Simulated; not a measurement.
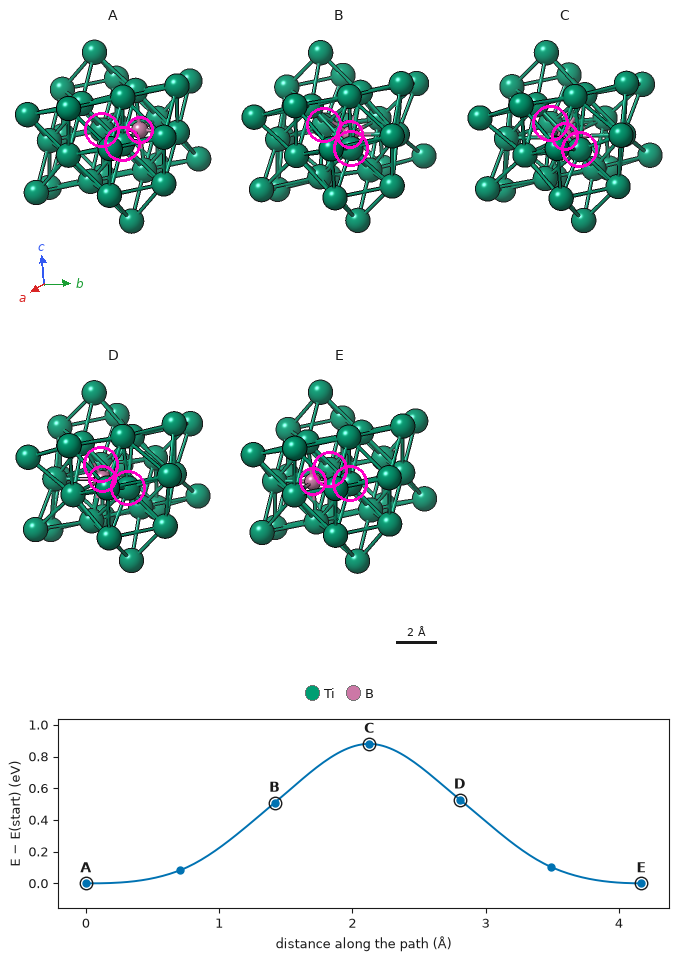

NEB run on a defect cell of composition Ti18B (19 atoms in the cell). Images are numbered from 0 (start) to 6 (end). Frames A to E are images 0, 2, 3, 4, 6. The picture is a ball-and-stick view of the atoms within 5.0 Å of the middle of the path, seen slightly off an axis. The atoms that move most are ringed. Bonds to atoms that aren't drawn are left out.

The calculation used an electronic-structure code, DFT PBEsol, scalar-relativistic, plane waves, PAW.

Input
```yaml
crystal:
  lattice:
    - [4.3506528001, 2.5118505653, -4.5909904467]
    - [0.0, -5.0237011306, -4.5909904467]
    - [-4.3506528001, 2.5118505653, -4.5909904467]
  atoms:
    - { symbol: Ti, position: [0.0280831021, 0.3610319607, 0.3611733158] }
    - { symbol: Ti, position: [0.0248197196, 0.0248194567, 0.6895189465] }
    - { symbol: Ti, position: [0.3613165489, 0.361336153, 0.0285716651] }
    - { symbol: Ti, position: [0.6919316136, 0.3593390162, 0.6907045627] }
    - { symbol: Ti, position: [0.3610291838, 0.0280889615, 0.3611847116] }
    - { symbol: Ti, position: [0.0252488717, 0.6801445928, 0.0239121711] }
    - { symbol: Ti, position: [0.3593234049, 0.6919169232, 0.6906978281] }
    - { symbol: Ti, position: [0.6799755397, 0.0252472732, 0.0239045841] }
    - { symbol: Ti, position: [0.69262851, 0.6926181516, 0.3594341165] }
    - { symbol: Ti, position: [0.9753485705, 0.3137085021, 0.9748926806] }
    - { symbol: Ti, position: [0.9756215595, 0.9755903101, 0.3230210919] }
    - { symbol: Ti, position: [0.3087563813, 0.3087281425, 0.6410142811] }
    - { symbol: Ti, position: [0.6403280321, 0.3083792963, 0.3074116129] }
    - { symbol: Ti, position: [0.3135354442, 0.975328414, 0.9748997879] }
    - { symbol: Ti, position: [0.9715802197, 0.6384524382, 0.6388262991] }
    - { symbol: Ti, position: [0.3084174862, 0.6403314134, 0.3074254264] }
    - { symbol: Ti, position: [0.638460188, 0.9715917755, 0.6388266842] }
    - { symbol: Ti, position: [0.6389708162, 0.6389680393, 0.9718595585] }
    - { symbol: B, position: [-0.0043937134, -0.004163373, 0.0084798854] }
basis:
  ecutwfc: 420
  xc_grid: 2
kpoints:
  mp_grid: { grid: [4, 4, 4], shift: [0.5, 0.5, 0.5] }
hamiltonian:
  xc: pbesol
scf:
  occupations: { method: gaussian, width: 0.1 }
output:
  forces: true
neb:
  images: 5
  f_tol: 0.05
  max_iterations: 70
  order_check: false
  final_atoms:
    - { symbol: Ti, position: [0.0259079069, 0.3582491805, 0.3596685866] }
    - { symbol: Ti, position: [0.0259217204, 0.0263386345, 0.6916207037] }
    - { symbol: Ti, position: [0.3584335454, 0.3531312224, 0.024671586] }
    - { symbol: Ti, position: [0.6923190522, 0.3579102854, 0.6912718575] }
    - { symbol: Ti, position: [0.3614737749, 0.0276958505, 0.3610319607] }
    - { symbol: Ti, position: [0.0103122414, 0.6910451072, 0.0244096899] }
    - { symbol: Ti, position: [0.3584406528, 0.6913180962, 0.6862914979] }
    - { symbol: Ti, position: [0.6945066492, 0.0282064787, 0.0284082245] }
    - { symbol: Ti, position: [0.6945070342, 0.6950864469, 0.3615475618] }
    - { symbol: Ti, position: [0.9721486218, 0.3056374829, 0.9719110385] }
    - { symbol: Ti, position: [0.9738992168, 0.9740381567, 0.3073818484] }
    - { symbol: Ti, position: [0.3047616683, 0.3053501178, 0.638663847] }
    - { symbol: Ti, position: [0.6426355053, 0.3073432618, 0.3080830768] }
    - { symbol: Ti, position: [0.3094287493, 0.986691127, 0.9747527268] }
    - { symbol: Ti, position: [0.9721600175, 0.6385835645, 0.6389680393] }
    - { symbol: Ti, position: [0.3094211623, 0.641417795, 0.3198554072] }
    - { symbol: Ti, position: [0.6426287707, 0.9747350531, 0.6406609838] }
    - { symbol: Ti, position: [0.6438143869, 0.641846947, 0.9751805433] }
    - { symbol: B, position: [0.3248534479, -0.32893962, 0.004163373] }
```

Command:
```bash
dft run input.yaml --threads 4 --pin off --max-ram 10240MiB --backend cpu --events-out ev --progress --plain --runs-dir out
```

Read off the barrier and say what moves.

The B atom travels furthest, 2.85 Å from end to end, along [1 −1 0], on a straight line. At the highest image its nearest neighbour (Ti) is 2.14 Å away, against 2.10 Å at the start, and the surrounding atoms stand up to 0.65 Å off the mean of their end positions. The two ends have the same energy, and the highest point, image 3, lies 0.88 eV above the start. The band converged in 8 iterations. The largest component of the band force went from 14 to 0.036 eV/Å. The climbing image converged on the top of the path. Its curvatures weren't checked.

Limits of the set-up: the periodic images lie only 6.8 Å apart, so the values are limited by the cell's size.

A run of the PBEsol path search behind this (19 atoms in its input) took 45 min (wall time) on 4 threads of Arm Neoverse V1, with a peak memory of 5.1 GiB. The host was shared, and the program was a development build.
